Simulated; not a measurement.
# Calculations on TiSb

Part 1: A change

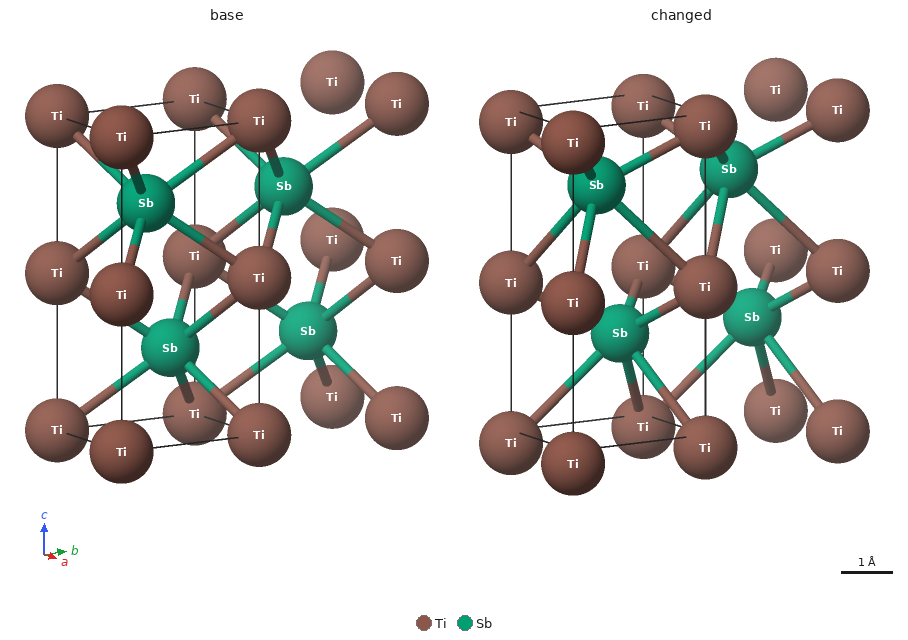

Left: a symmetric starting cell of TiSb. Right: the same structure after one change, at the same scale. A ball-and-stick model of the cell of the calculation, repeated 1 × 2 × 1 with one cell outlined, seen slightly off an axis.

All numbers below come from DFT PBEsol, scalar-relativistic, plane waves, PAW. Settings: plane-wave cutoff 420 eV; k-point mesh 12 × 12 × 6; occupations gaussian; smearing width 0.1 eV; no spin polarisation.

> Which change leads from the left to the right?

The cell is strained by +2.1 % along c and −3.9 % across it (volume −5.6 %) and atoms are displaced by 0.26 Å relative to the cell. No relaxation follows. The starting cell wasn't computed here and needn't be at equilibrium, so the pressure needn't be due to the change alone.

> What does the change do?

The pressure is 8.3 GPa (not all of it need come from the change, since the unchanged cell can be under pressure at this level too). The principal stresses (compression positive) are 0.1 GPa along c and 12.3 GPa across it. The largest forces, 3.3 eV/Å, act on Ti and Sb. The forces point straight back along the displacements (cosine −1.00). Among the bonded contacts that change: Sb–Ti 2.843 → 2.527 to 3.108 Å. The space group (tolerance 0.01 Å) goes from P6_3/mmc (No. 194) to P6_3mc (No. 186).

Part 2: A change

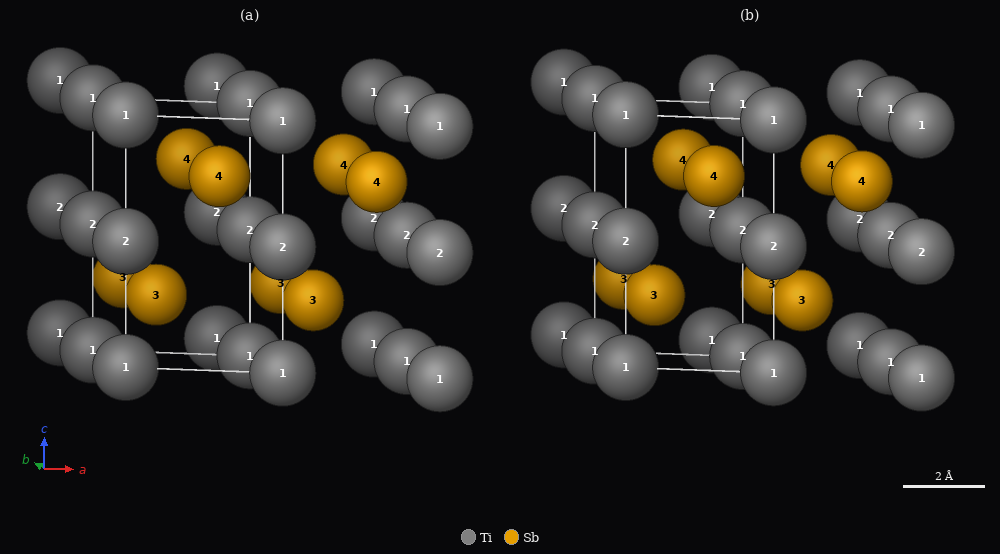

Left: a symmetric starting cell of TiSb. Right: the same structure after one change, at the same scale. The picture is a spheres-only view of the cell of the calculation, repeated 2 × 2 × 1 with one cell outlined, seen slightly off an axis.

Level of theory: DFT PBEsol, scalar-relativistic, plane waves, PAW. Set-up: plane-wave cutoff 420 eV; k-point mesh 12 × 12 × 8; occupations gaussian; smearing width 0.1 eV; no spin polarisation.

Which change leads from the left to the right?

Answer. The cell is strained by +0.2 % along c and −5.8 % across it (volume −11.2 %), the atoms keeping their fractional coordinates. No relaxation follows. The starting cell wasn't computed here and needn't be at equilibrium, so the pressure needn't be due to the change alone.

What does the change do?

Answer. Some distances before and after: Sb–Ti 2.843 → 2.730 Å. The space group stays P6_3/mmc (No. 194). The pressure is 4.6 GPa (not all of it need come from the change, since the unchanged cell can be under pressure at this level too). The principal stresses (compression positive) are 3.8 GPa along c and 5.0 GPa across it. All forces vanish by symmetry.

Part 3: Distortion

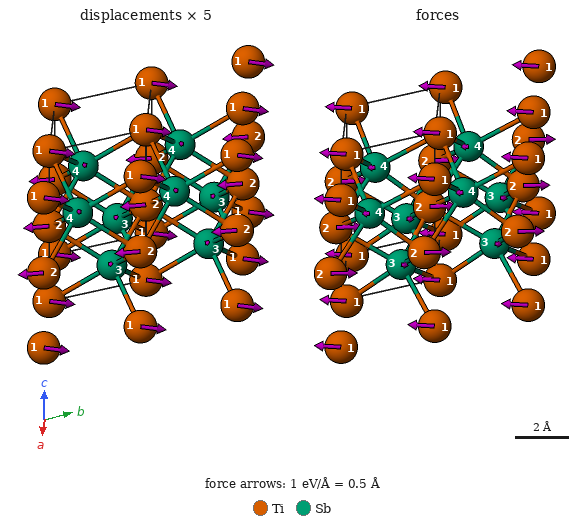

Left: a symmetric starting cell of TiSb, with purple arrows for the displacements applied to it (without the part that the change of the cell carries along). Right: the displaced structure with the computed forces. Besides, the cell is strained by −1.6 % along a, −2.1 % along c, −3.4 % along [1 2 0] (volume −6.9 %). The picture is a ball-and-stick view of the cell of the calculation, repeated 2 × 2 × 1 with one cell outlined, seen from a free direction.

Computed with DFT PBEsol, scalar-relativistic, plane waves, PAW. Set-up: plane-wave cutoff 420 eV; k-point mesh 10 × 10 × 6; occupations gaussian; smearing width 0.1 eV; no spin polarisation.

**Where do the forces point?**

Atoms are displaced by up to 0.20 Å (root mean square over those that move 0.14 Å) relative to the cell: Sb3 0.04 Å along [−1 −2 1], Ti1 0.20 Å roughly along [1 2 0]. No relaxation follows. The starting cell wasn't computed here and needn't be at equilibrium, so the pressure needn't be due to the change alone. Near-neighbour distances before and after: Sb–Ti 2.843 → 2.597 to 2.911 Å. The space group (tolerance 0.01 Å) goes from P6_3/mmc (No. 194) to Cmc2_1 (No. 36). The pressure is 2.4 GPa (not all of it need come from the change, since the unchanged cell can be under pressure at this level too). The principal stresses (compression positive) are 4.1 GPa along c, 3.0 GPa along [1 2 0], 0.1 GPa along a. The largest forces, 2.1 eV/Å, act on Ti1 and Ti2; on Ti1 it points along [−1 −2 0]. The forces point straight back along the displacements (cosine −0.99).

Cost: 3 timed runs behind this (PBEsol single point; inputs of 4 atoms) took 26 to 55 s of wall time each, on one thread (processor not recorded). Launch command: `dft run input.yaml --threads 1 --pin off --max-ram 1331MiB --backend cpu --events-out ev --progress --plain --runs-dir out`. The program was a development build.
